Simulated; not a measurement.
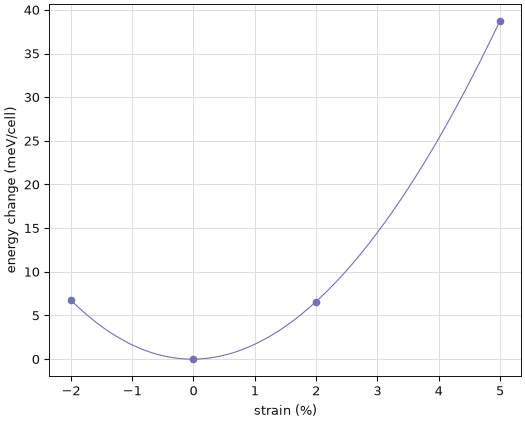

Computed with an electronic-structure code: a free-standing sheet under strain in its plane, atoms relaxed at each strain, energy counts from the given unstrained cell, the sheet is isolated along c, plane waves with PAW datasets, Γ-centred k mesh. Level: PBE with D3(BJ), no spin polarisation.

wave cutoff 420 eV; k mesh 6×6×1; occupations Gaussian; smearing width 0.02 eV; boundary isolated; strain kind along x.

The given structure:
```yaml
crystal:
  lattice:
    - [3.82070, 0.00000, 0.00000]
    - [0.00000, 3.82070, 0.00000]
    - [0.00000, 0.00000, 30.63440]
  atoms:
    - { symbol: Sn, position: [0.99985, 0.99985, 0.46142] }
    - { symbol: O, position: [0.99985, 0.49985, 0.50000] }
    - { symbol: O, position: [0.49985, 0.99985, 0.50000] }
    - { symbol: Sn, position: [0.49985, 0.49985, 0.53858] }
```

Caption: Energy change against strain for SnO (a slab or sheet, periodic in two directions).

The energy rises on both sides of the starting structure, which is therefore the lowest of these points. The energy change is 6.75 meV/cell at strain −2 % and 38.75 meV/cell at 5 %; the lowest computed point is at strain 0 % (0.00 meV/cell), and no other minimum shows.

Caveats: structure snapped to symmetry; xc potential rough in thin density.

One of the inputs:
```
crystal:
  lattice:
    - [3.8970639245, 5.3887e-06, 0.0]
    - [-5.3328e-06, 3.8206509064, 0.0]
    - [0.0, 0.0, 30.6344298628]
  atoms:
    - { symbol: Sn, position: [0.9998505514, 0.9998505514, 0.4614165619] }
    - { symbol: O, position: [0.9998515524, 0.4998510996, 0.5000006571] }
    - { symbol: O, position: [0.4998510996, 0.9998515524, 0.5000006571] }
    - { symbol: Sn, position: [0.4998494504, 0.4998494504, 0.5385847822] }
  periodic: [true, true, false]
basis:
  ecutwfc: 420
kpoints:
  mp_grid: { grid: [6, 6, 1] }
  band_path:
    path:
      - [0, 0, 0]
      - [0.5, 0, 0]
      - [0.5, 0.5, 0]
      - [0, 0.5, 0]
      - [0, 0, 0]
      - [0.5, 0.5, 0]
    npoints: 8
hamiltonian:
  xc: pbe
  dispersion: d3bj
scf:
  occupations: { method: gaussian, width: 0.02 }
output:
  forces: true
  stress: true
  eigenvalues: true
  write_density: true
  write_potential: true
  elf: true
  volumetric_format: npy
relax:
  adjacent_minimum: "off"
  f_tol: 0.01
  max_steps: 40
```

Run as:
```bash
dft run input.yaml --threads 2 --pin off --max-ram 5120MiB --backend cpu --events-out ev --progress --plain --runs-dir out
```

Wall-clock times with 4 atoms in the input: PBE+D3(BJ) relaxation (3 runs), 11 to 13 s each on 2 threads of AMD EPYC 9R45 (Zen 5); PBE+D3(BJ) cell relaxation, 35 s on 2 threads of Intel Xeon 6975P-C (Granite Rapids). Each time covers all that its run computed. The hosts were shared, and the program was a development build.
